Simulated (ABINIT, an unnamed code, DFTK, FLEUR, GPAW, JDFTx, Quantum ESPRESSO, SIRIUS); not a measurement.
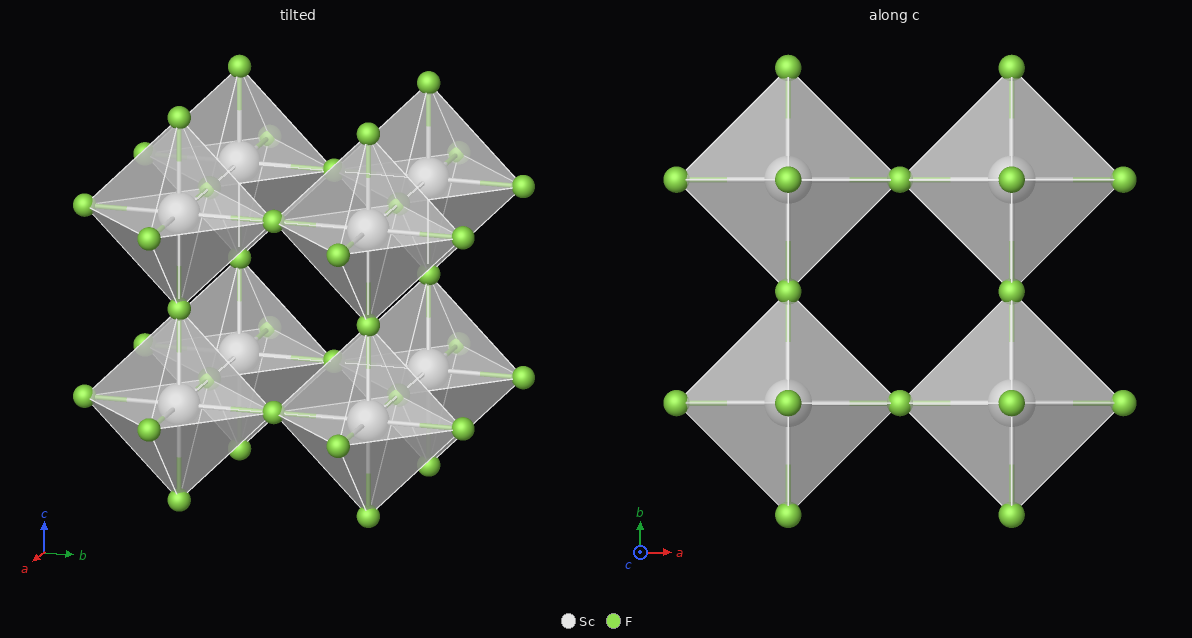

ScF₃, ReO₃ type, space group Pm-3m (No. 221), a = 4.012 Å, b = 4.012 Å, c = 4.012 Å, α = 90.00°, β = 90.00°, γ = 90.00°. An orthographic polyhedral view of the structure, slightly off an axis and along the c axis. The wireframe shows the conventional unit cell. A few atoms beyond the faces are included. The cell is a measured structure from the Crystallography Open Database.

One fixed geometry in eight programs or potential sets. Alike in all runs: functional PBE; k mesh 7 × 7 × 7 on the run's cell of 4 atoms; occupations fermi-dirac, width 0.05 eV; no spin polarisation; no spin-orbit coupling. A dash marks a pressure that wasn't computed or isn't reliable.

| program | gap (eV) | pressure (GPa) |
| --- | --- | --- |
| DFTK (PseudoDojo 0.4.1 standard) | ? | ? |
| SIRIUS (PseudoDojo 0.4.1 standard) | 6.40 | 3.4 |
| GPAW (PAW data 1.2.1) | 6.36 | 2.2 |
| FLEUR (all-electron) | 6.37 | - |
| JDFTx (PseudoDojo 0.5 standard) | 6.40 | 3.4 |
| Quantum ESPRESSO (SSSP 1.3 efficiency) | 6.40 | 4.2 |
| unnamed-code LAPW (all-electron) | 6.37 | 3.7 |
| ABINIT (JTH PAW PBE v2.0) | 6.37 | 3.8 |

Estimate the row of DFTK (PseudoDojo 0.4.1 standard).

Answer. A gap of 6.40 eV and a pressure of 3.4 GPa. The other rows span 6.36 to 6.40 eV and 2.2 to 4.2 GPa.

Is this cell larger or smaller than the equilibrium cell of this functional?

Answer. Smaller: all pressures given are positive (2.2 to 4.2 GPa), so its volume would grow.

Gaps are the least found on the k-mesh; a mesh with odd divisions misses some points on the zone boundary, so where the band edges lie there the true gap is smaller. Plane-wave pressures hold the error of each finite cutoff.

Cost (inputs of 4 atoms): PBE single point in the unnamed code, 7.3 s on 2 threads. The hosts were shared with other jobs. The unnamed code was a development build. Quantum ESPRESSO was version 7.5.
